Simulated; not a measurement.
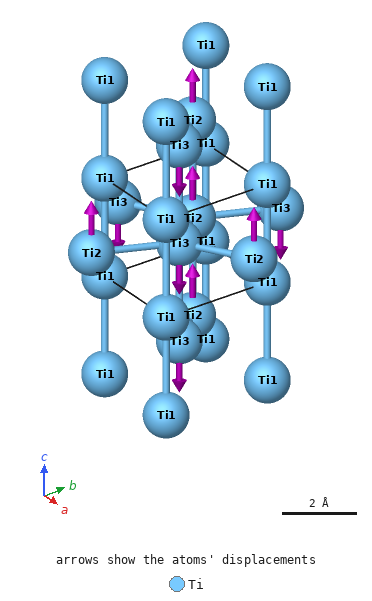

The lowest optical mode of crystalline Ti relaxed at 11 GPa, space group P6/mmm (No. 191), at the zone centre. The purple arrows give the relative displacements of the atoms. Style: ball-and-stick. Shown: the cell of the calculation, slightly off an axis.

Theory: DFT PBE, scalar-relativistic, plane waves, PAW. Settings: plane-wave cutoff 420 eV; k-point mesh 12 × 12 × 14; occupations fermi dirac; smearing width 0.15 eV; target pressure 11 GPa; no spin polarisation.

The frequencies depend somewhat on the k-mesh and the smearing.

Is the structure stable against all modes at this point?

Answer. Yes: this softest mode has a real frequency, and so have all others here. That speaks for this wave vector alone: the rest of the zone isn't judged here. This is the B₁g mode at 130 cm⁻¹, the lowest optical level, silent by symmetry (neither infrared- nor Raman-active). The Ti (1a) atoms stay at rest; all motion is along c; atoms of one kind move against one another, with no net shift of their sublattice.

Run time: the PBE phonon run behind this took 99 s on one thread of Intel Xeon 6975P-C (Granite Rapids), with a peak memory of 1.6 GiB. The command was `dft run input.yaml --threads 1 --pin off --max-ram 3072MiB --backend cpu --events-out ev --progress --plain --runs-dir out`. The host was shared, so the time is rough. The program was a development build.
